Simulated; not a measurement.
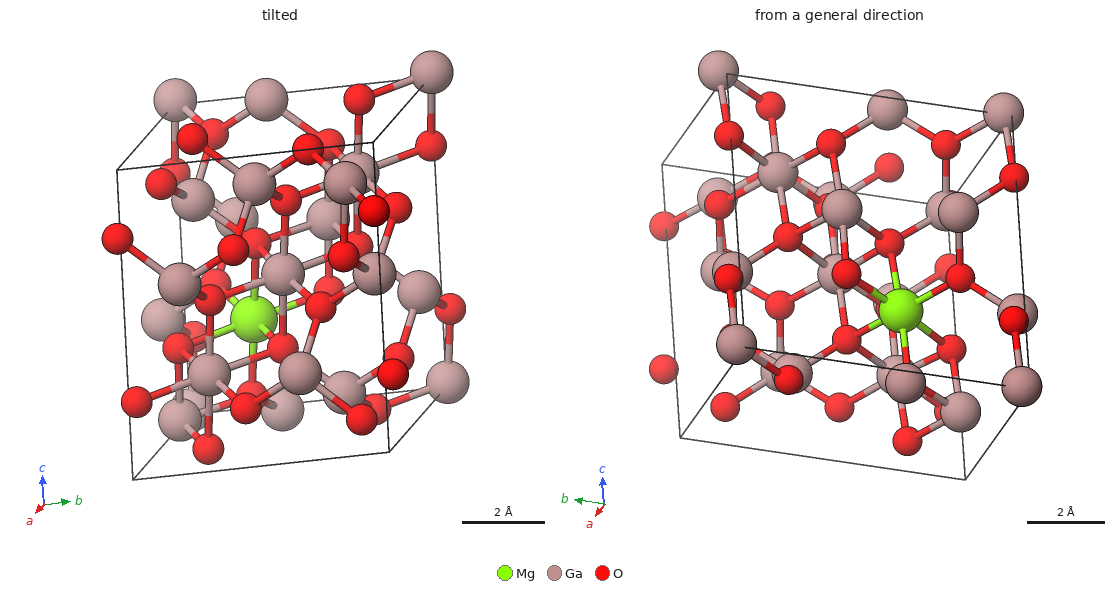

View slightly off an axis and from a general direction, drawn as a ball-and-stick model. The parallelepiped is the supercell. The host is Ga₂O₃, in a cell of 40 sites, and the cell is neutral.

Q: Spot the defect.

A: Magnesium on a gallium site (a substitutional impurity). It is bonded to six O in a distorted octahedral arrangement at about 2.0 to 2.2 Å.

Run with an electronic-structure code, DFT PBE, scalar-relativistic, plane waves, PAW and these settings: a basis cut at 420 eV, Brillouin-zone sampling on a 2×2×2 mesh, Gaussian smearing of 0.02 eV, collinear spins.

Q: Is there a net moment in the defective cell?

A: Yes, a net moment of 1.0 μB per cell in this solution, though bands are partly filled on the k-mesh, so it needn't be a moment of the defect.

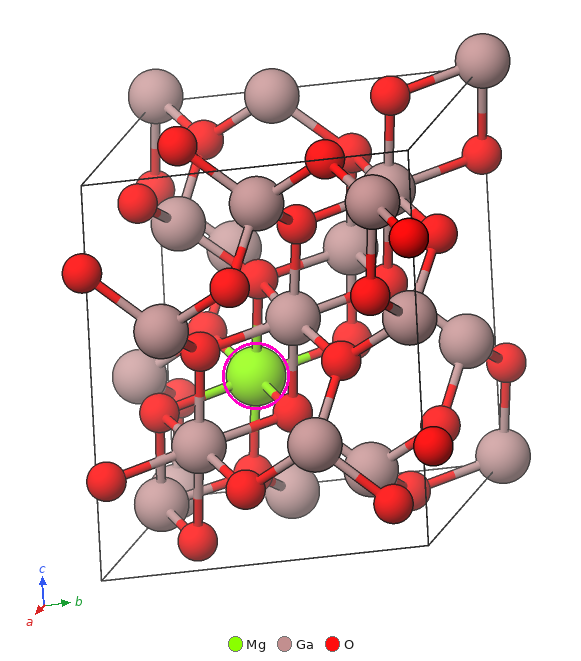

The same cell with a ring at the defect's site.

The atoms were relaxed in the host's cell with the program, DFT PBE, scalar-relativistic, plane waves, PAW.

Time and hardware: the PBE relaxation behind this (40 atoms in its input) took 4 min of wall time on 8 threads of Arm Neoverse V1, with a peak memory of 3.6 GiB. The machine was shared, and the program was a development build.
